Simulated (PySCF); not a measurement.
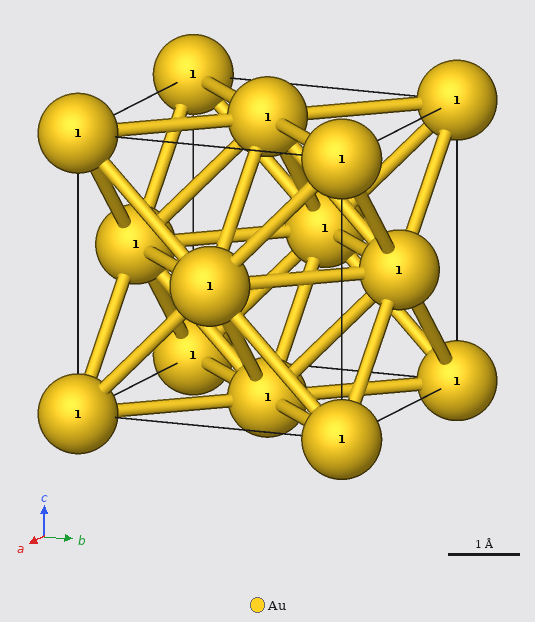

The structure as given in the input (ball-and-stick view of the cell 4 times as large as that of the calculation, set on its symmetry axes, seen slightly off an axis; atoms are numbered from 1 in the order of the input). Near neighbours in the crystal (not all of them lie inside the picture): Au has 12 Au at 2.88 Å.

## Run report: Au, charges calculation

Au (1 atom in the cell), computed with Kohn-Sham DFT of a periodic cell in Gaussian orbitals, PBEsol, DZVP-MOLOPT-HYB/GTH-HYB (UZH), no spin polarisation (PySCF 2.14.0).

The structure derives from an entry of the Crystallography Open Database.

### The program's output
```
UserWarning: Electron number 19 and spin 0 are not consistent in cell

  warnings.warn('Electron number %d and spin %d are not consistent '
Discarded 0 diffused primitive functions, 0 contracted functions

PySCF version 2.14.0

[INPUT] verbose = 4
[INPUT] num. atoms = 1
[INPUT] num. electrons = 19
[INPUT] charge = 0
[INPUT] spin (= nelec alpha-beta = 2S) = 0
[INPUT] symmetry False subgroup None
[INPUT] Mole.unit = angstrom
[INPUT] Symbol           X                Y                Z      unit          X                Y                Z       unit  Magmom
[INPUT]  1 Au     0.000000000000   0.000000000000   0.000000000000 AA    0.000000000000   0.000000000000   0.000000000000 Bohr   0.0

nuclear repulsion = -107.599488140603
number of shells = 4
number of NR pGTOs = 96
number of NR cGTOs = 26
basis = DZVP-MOLOPT-HYB-GTH-q19
ecp = {}
lattice vectors  a1 [0.000000000, 3.845592663, 3.845592663]
                 a2 [3.845592663, 0.000000000, 3.845592663]
                 a3 [3.845592663, 3.845592663, 0.000000000]
dimension = 3
low_dim_ft_type = None
Cell volume = 113.742
exp_to_discard = 0.02
rcut = 29.780448032323772 (nimgs = [7 7 7])
precision = 1e-08
pseudo = GTH-HYB-q19
ke_cutoff = 185
    = [35 35 35] mesh (42875 PWs)

******** <class 'pyscf.pbc.scf.smearing.SmearingKRKS'> ********
method = SmearingKRKS
initial guess = minao
damping factor = 0
level_shift factor = 0
DIIS = <class 'pyscf.scf.diis.CDIIS'>
diis_start_cycle = 1
diis_space = 8
diis_damp = 0
SCF conv_tol = 1e-07
SCF conv_tol_grad = None
SCF max_cycles = 60
direct_scf = True
direct_scf_tol = 1e-13

******** PBC SCF flags ********
N kpts = 8
Exchange divergence treatment (exxdiv) = ewald
    madelung (= occupied orbital energy shift) = 0.2980595239351895
    Total energy shift due to Ewald probe charge = -1/2 * Nelec*madelung = -2.83156547738
Smearing method = fermi
DF object = <pyscf.pbc.df.df.GDF object>
XC functionals = pbesol
small_rho_cutoff = 0
radial grids:
    Treutler-Ahlrichs [JCP 102, 346 (1995); DOI:10.1063/1.469408] (M4) radial grids

becke partition: Becke, JCP 88, 2547 (1988); DOI:10.1063/1.454033
pruning grids: <function nwchem_prune>
grids dens level: 3
symmetrized grids: False
atomic radii adjust function: <function treutler_atomic_radii_adjust>
Set gradient conv threshold to 0.000316228

******** <class 'pyscf.pbc.df.rsdf_builder._RSNucBuilder'> ********
mesh = [9 9 9] (729 PWs)
ke_cutoff = 10.678079916626027
omega = 0.40419520894574673
exclude_d_aux = False
exclude_dd_block = True
j2c_eig_always = False
has_long_range = True
tot grids = 22724
cell vol = 113.741732  sum(weights) = 113.763931
nelec by numeric integration = 19.00112634117516
init E= -127.564049286326
    sigma = 0.00183747  Optimized mu = 0.620206668151  entropy = 0.562335120274
nelec by numeric integration = 19.000041013272835
    Total E(T) = -133.619732860586  Free energy = -133.620766134499  E0 = -133.620249497542
cycle= 1 E= -133.619732860586  delta_E= -6.06  |g|= 4.91  |ddm|= 63.9
    sigma = 0.00183747  Optimized mu = 1.21802362458  entropy = 0.954772654611
nelec by numeric integration = 19.000893790052842
    Total E(T) = -134.031229241327  Free energy = -134.032983607436  E0 = -134.032106424381
cycle= 2 E= -134.031229241327  delta_E= -0.411  |g|= 5.69  |ddm|= 50.6
    sigma = 0.00183747  Optimized mu = 0.76114064489  entropy = 0.564318236021
nelec by numeric integration = 19.000405894983643
    Total E(T) = -136.187381482523  Free energy = -136.188418400352  E0 = -136.187899941438
cycle= 3 E= -136.187381482523  delta_E= -2.16  |g|= 0.126  |ddm|=   32
    sigma = 0.00183747  Optimized mu = 0.749720628141  entropy = 0.679274774712
nelec by numeric integration = 19.000493394279207
    Total E(T) = -136.189244511775  Free energy = -136.190492658795  E0 = -136.189868585285
cycle= 4 E= -136.189244511775  delta_E= -0.00186  |g|= 0.181  |ddm|= 1.54
    sigma = 0.00183747  Optimized mu = 0.733155398945  entropy = 0.691980499486
nelec by numeric integration = 19.00048340480135
    Total E(T) = -136.19184221037  Free energy = -136.193113703778  E0 = -136.192477957074
cycle= 5 E= -136.19184221037  delta_E= -0.0026  |g|= 0.0565  |ddm|= 0.645
    sigma = 0.00183747  Optimized mu = 0.725758827774  entropy = 0.805154201883
nelec by numeric integration = 19.00046342580592
    Total E(T) = -136.191741674005  Free energy = -136.193221120697  E0 = -136.192481397351
cycle= 6 E= -136.191741674005  delta_E= 0.000101  |g|= 0.0387  |ddm|= 0.39
    sigma = 0.00183747  Optimized mu = 0.728104614308  entropy = 0.746700801389
nelec by numeric integration = 19.0004761617051
    Total E(T) = -136.192071389128  Free energy = -136.193443429449  E0 = -136.192757409288
cycle= 7 E= -136.192071389128  delta_E= -0.00033  |g|= 0.00782  |ddm|= 0.219
    sigma = 0.00183747  Optimized mu = 0.727493373499  entropy = 0.761165437369
nelec by numeric integration = 19.000473928542927
    Total E(T) = -136.192052843363  Free energy = -136.19345146202  E0 = -136.192752152691
cycle= 8 E= -136.192052843363  delta_E= 1.85e-05  |g|= 0.00152  |ddm|= 0.0401
    sigma = 0.00183747  Optimized mu = 0.727585722783  entropy = 0.75888124642
nelec by numeric integration = 19.000474302419434
    Total E(T) = -136.192057364524  Free energy = -136.193451786047  E0 = -136.192754575286
cycle= 9 E= -136.192057364524  delta_E= -4.52e-06  |g|= 1.03e-05  |ddm|= 0.00661
    sigma = 0.00183747  Optimized mu = 0.727586319097  entropy = 0.758866498868
nelec by numeric integration = 19.00047430480187
    Total E(T) = -136.192057391637  Free energy = -136.193451786062  E0 = -136.19275458885
cycle= 10 E= -136.192057391637  delta_E= -2.71e-08  |g|= 6.92e-07  |ddm|= 4.27e-05
    sigma = 0.00183747  Optimized mu = 0.727586457402  entropy = 0.758863061587
```

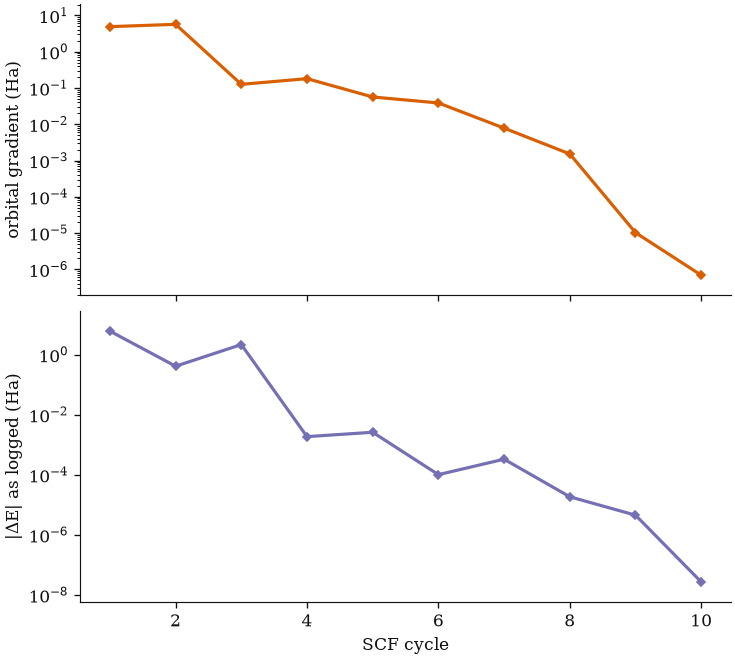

Convergence of the self-consistent field: orbital gradient and size of the energy change against the SCF cycle. The residual falls almost steadily, with no more than small rises.

```
nelec by numeric integration = 19.000474305363532
    Total E(T) = -136.192057397952  Free energy = -136.193451786062  E0 = -136.192754592007
Extra cycle  E= -136.192057397952  delta_E= -6.32e-09  |g|= 1.71e-06  |ddm|= 1.19e-05
converged SCF energy = -136.192057397952
levels (eV)
k  0.0000  0.0000  0.0000   -83.662 -35.606 -35.606 -35.606 11.045 16.431 16.431 16.431 18.132 18.132 36.298 40.546 40.546 40.546 50.516
k  0.0000  0.0000  0.5000   -83.650 -35.819 -35.638 -35.638 13.637 16.426 16.426 19.390 19.390 19.618 24.518 36.190 38.305 38.305 47.703
k -0.0000  0.5000  0.0000   -83.650 -35.819 -35.638 -35.638 13.637 16.426 16.426 19.390 19.390 19.618 24.518 36.190 38.305 38.305 47.703
k  0.0000  0.5000  0.5000   -83.646 -35.809 -35.688 -35.688 13.948 14.223 19.384 19.711 19.711 21.557 27.315 30.936 30.936 40.702 41.958
k  0.5000 -0.0000 -0.0000   -83.650 -35.819 -35.638 -35.638 13.637 16.426 16.426 19.390 19.390 19.618 24.518 36.190 38.305 38.305 47.703
k  0.5000  0.0000  0.5000   -83.646 -35.809 -35.688 -35.688 13.948 14.223 19.384 19.711 19.711 21.557 27.315 30.936 30.936 40.702 41.958
k  0.5000  0.5000  0.0000   -83.646 -35.809 -35.688 -35.688 13.948 14.223 19.384 19.711 19.711 21.557 27.315 30.936 30.936 40.702 41.958
k  0.5000  0.5000  0.5000   -83.650 -35.819 -35.638 -35.638 13.637 16.426 16.426 19.390 19.390 19.618 24.518 36.190 38.305 38.305 47.703
Mulliken charges [-0.]
 ** Mulliken pop on meta-lowdin orthogonal AOs **
 ** Mulliken pop  **
pop of  0 Au 5s           1.74820
pop of  0 Au 6s           0.69979
pop of  0 Au 7s           0.11581
pop of  0 Au 5px          1.88344
pop of  0 Au 5py          1.88344
pop of  0 Au 5pz          1.88344
pop of  0 Au 6px          0.39639
pop of  0 Au 6py          0.39639
pop of  0 Au 6pz          0.39639
pop of  0 Au 5dxy         1.82325
pop of  0 Au 5dyz         1.82325
pop of  0 Au 5dz^2        1.96786
pop of  0 Au 5dxz         1.82325
pop of  0 Au 5dx2-y2      1.96786
pop of  0 Au 6dxy         0.00693
pop of  0 Au 6dyz         0.00693
pop of  0 Au 6dz^2        0.01807
pop of  0 Au 6dxz         0.00693
pop of  0 Au 6dx2-y2      0.01807
pop of  0 Au 5f-3         0.01440
pop of  0 Au 5f-2         0.05219
pop of  0 Au 5f-1         0.01297
pop of  0 Au 5f+0         0.01655
pop of  0 Au 5f+1         0.01297
pop of  0 Au 5f+2         0.01083
pop of  0 Au 5f+3         0.01440
 ** Mulliken atomic charges  **
charge of    0Au =      0.00000
```

This output came from the following input.

### Input file
```python
import json
import numpy as np
from pyscf.pbc import gto, scf, dft, df
from pyscf.pbc.tools import pyscf_ase
from ase.spacegroup import crystal

atoms = crystal(['Au'], [[0.0, 0.0, 0.0]],
                spacegroup=225, setting=1, cellpar=[4.07, 4.07, 4.07, 90.0, 90.0, 90.0], primitive_cell=True)  # Fm-3m: Au 4a
cell = pyscf_ase.cell_from_ase(atoms)
cell.basis = 'DZVP-MOLOPT-HYB-GTH-q19'
cell.pseudo = 'GTH-HYB-q19'
cell.ke_cutoff = 185  # hartree
cell.exp_to_discard = 0.02
cell.precision = 1e-08
cell.max_memory = 5040  # MB
cell.verbose = 4
cell.build()

res = {}
kpts = cell.make_kpts([2, 2, 2])
mf = dft.KRKS(cell, kpts, xc='pbesol')
mf = mf.density_fit()
mf.with_df._cderi = 'cderi.h5'  # three-centre integrals saved by an earlier run on this cell, basis and mesh
mf = mf.smearing(sigma=0.00183747, method='fermi')  # hartree
mf.conv_tol = 1e-07
mf.max_cycle = 60

mf.kernel()
res.update(converged=bool(mf.converged), e_tot=mf.e_tot, nelec=cell.nelectron, nao=cell.nao, mesh=list(map(int, cell.mesh)), a=cell.lattice_vectors().tolist(), coords=cell.atom_coords().tolist(),
           mo_energy=[np.real(x).tolist() for x in mf.mo_energy], mo_occ=[np.real(x).tolist() for x in mf.mo_occ])
res.update(e_free=mf.e_free, e_zero=mf.e_zero)
res.update(kpts=cell.get_scaled_kpts(kpts).tolist())
res['parts'] = {k: float(np.real(v)) for k, v in mf.scf_summary.items() if np.isscalar(v)}
json.dump(res, open('results.json', 'w'))
if not mf.converged:
    raise SystemExit('SCF not converged')

print('levels (eV)')
for i, kp in enumerate(res['kpts'][:40]):
    print('k %7.4f %7.4f %7.4f  ' % tuple(kp), ' '.join('%.3f' % (x * 27.211386) for x in res['mo_energy'][i][:15]))

# Mulliken populations
dm, s = np.asarray(mf.make_rdm1()), np.asarray(mf.get_ovlp())
sites = cell.aoslice_by_atom()[:, 2:]
tot = np.einsum('kij,kji->i', dm, s).real / len(kpts)
res['mulliken'] = [cell.atom_charge(i) - tot[a0:a1].sum() for i, (a0, a1) in enumerate(sites)]
print('Mulliken charges', np.round(res['mulliken'], 5))
res['meta_lowdin'] = mf.mulliken_meta()[1].tolist()
res['done'] = True
json.dump(res, open('results.json', 'w'))
```

Command:
```bash
OMP_NUM_THREADS=4 python -u run.py > log
```

### Key numbers

| quantity | value |
| --- | --- |
| outcome | converged |
| space group (tolerance 0.01 Å) | Fm-3m (225) |
| electrons treated | 19 |
| free energy | −3706.0126 eV |
| total energy | −3705.9747 eV |
| Fermi energy | 19.799 eV |
| gap on the k-point mesh | none (metallic) |
| hardware | 4 threads of Arm Neoverse V2, 24 GiB of memory available, shared host |
| wall time | 25 s (CPU time 91 s) |
| peak memory | 0.46 GiB |

### Notes

Points of doubt noted for this run: coarse mesh. Spin–orbit coupling is left out, which matters for Au. The k-point mesh may be coarse for a cell of this size, so the results may not be converged.
